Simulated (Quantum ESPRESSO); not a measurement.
**InSe: 7 runs along one coordinate**

System: InSe (P6₃/mmc, 8 atoms in the cell).
Method: Kohn-Sham DFT of a periodic cell, PBEsol, GBRV 1.5 PBEsol, no spin polarisation (Quantum ESPRESSO 7.5).

The 7 runs differ only in the geometry, by an even scaling of the cell at fixed fractional positions. The structure derives from an entry of the Crystallography Open Database.

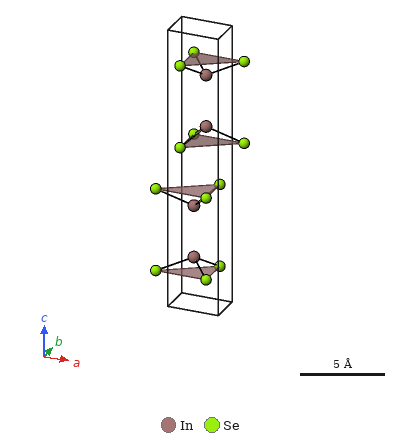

Figure 1. The structure of run 4 (polyhedral view of the cell of the calculation, seen slightly off an axis; polyhedra are completed across the faces of the cell). An atom can appear more than once, as a periodic image.

**Input of run 4**
```
&CONTROL
  calculation = 'scf'
  prefix = 'pwscf'
  outdir = './tmp'
  pseudo_dir = './pseudo'
  tprnfor = .true.
  tstress = .true.
  disk_io = 'nowf'
/
&SYSTEM
  ibrav = 0
  nat = 8
  ntyp = 2
  ecutwfc = 56
  ecutrho = 448
  nbnd = 50
  occupations = 'smearing'
  smearing = 'fd'
  degauss = 0.00367493
/
&ELECTRONS
  conv_thr = 1.6d-09
  electron_maxstep = 120
  mixing_beta = 0.5
/
ATOMIC_SPECIES
In   114.8180 in_pbesol_v1.4.uspp.F.UPF
Se    78.9710 se_pbesol_v1.uspp.F.UPF
CELL_PARAMETERS angstrom
   4.0500000000    0.0000000000    0.0000000000
  -2.0250000000    3.5074028853    0.0000000000
   0.0000000000    0.0000000000   16.9300000000
ATOMIC_POSITIONS crystal
In     0.6666666667    0.3333333333    0.8430000000
In     0.3333333333    0.6666666667    0.3430000000
In     0.6666666667    0.3333333333    0.6570000000
In     0.3333333333    0.6666666667    0.1570000000
Se     0.6666666667    0.3333333333    0.3980000000
Se     0.3333333333    0.6666666667    0.8980000000
Se     0.6666666667    0.3333333333    0.1020000000
Se     0.3333333333    0.6666666667    0.6020000000
K_POINTS automatic
8 8 2 0 0 0
```

Command:
```bash
OMP_NUM_THREADS=1 mpirun -n 2 pw.x -nk 2 -in pw.in > pw.out
```

Run 5 differs from it as follows:
```diff
-   4.0500000000    0.0000000000    0.0000000000
-  -2.0250000000    3.5074028853    0.0000000000
-   0.0000000000    0.0000000000   16.9300000000
+   4.0768219737    0.0000000000    0.0000000000
+  -2.0384109869    3.5306313959    0.0000000000
+   0.0000000000    0.0000000000   17.0421224729
```

**Results, with one run withheld**

| run | volume per atom (Å³) | free energy per atom, from the lowest run given (meV) | pressure (GPa) |
| --- | --- | --- | --- |
| 1 | 28.258 | 116.62 | 9.22 |
| 2 | 28.859 | 84.68 | 7.61 |
| 3 | 29.460 | 58.46 | 6.17 |
| 4 | 30.061 | 37.37 | 4.88 |
| 5 | 30.663 | ? | ? |
| 6 | 31.264 | 8.58 | 2.66 |
| 7 | 31.865 | 0.00 | 1.72 |

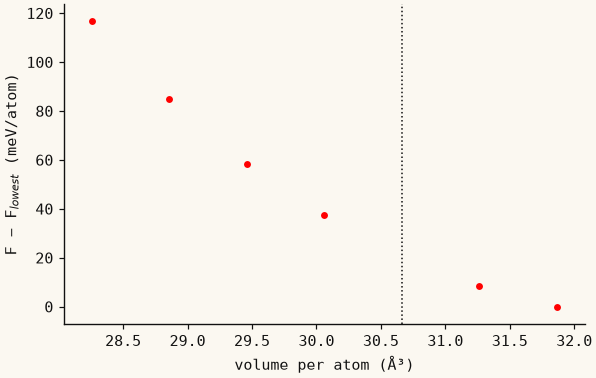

Figure 2. Free energy per atom of the runs given; the dotted line marks run 5.

Estimate the energy of run 5 from the others.

A cubic polynomial in V^(−2/3) (the Birch–Murnaghan form), fitted to the 6 runs given, misses them by at most 0.01 meV per atom. With x = V^(−2/3) − 0.10377 Å⁻², it reads F = 42.046 + 14265 x + 1.0531e+06 x² + 3.7771e+06 x³ (meV per atom). At run 5 it gives 20.88 meV per atom, and the run itself gives 20.90. The slope of the fit gives a pressure −dF/dV of 3.82 GPa there, and the run prints 3.71 GPa. The two needn't agree exactly: the fit is approximate, and the printed stress carries an error of its own. The fit has no minimum inside this range.

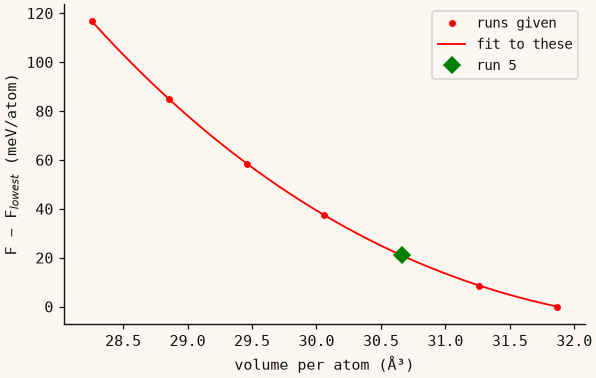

Figure 3. The fit and the withheld run.

**Some lines of the output (run 5)**
```
[...]
     total energy              =    -706.07503868 Ry
     total energy              =    -706.13414373 Ry
     total energy              =    -706.13722608 Ry
     total energy              =    -706.13888821 Ry
     total energy              =    -706.13909661 Ry
     total energy              =    -706.13912147 Ry
     total energy              =    -706.13912277 Ry
     total energy              =    -706.13912284 Ry
     total energy              =    -706.13912285 Ry
     the Fermi energy is     6.1207 ev
!    total energy              =    -706.13912286 Ry
     The total energy is F=E-TS. E is the sum of the following terms:
     Computing stress (Cartesian axis) and pressure
          total   stress  (Ry/bohr**3)                   (kbar)     P=       37.11
```

Cost: 7 timed runs behind this (PBEsol single point; inputs of 8 atoms) needed 2.5 to 3 min of wall time each (median 2.9 min), on 2 MPI ranks of Arm Neoverse V2. The hosts were shared with other jobs, which can slow a run.
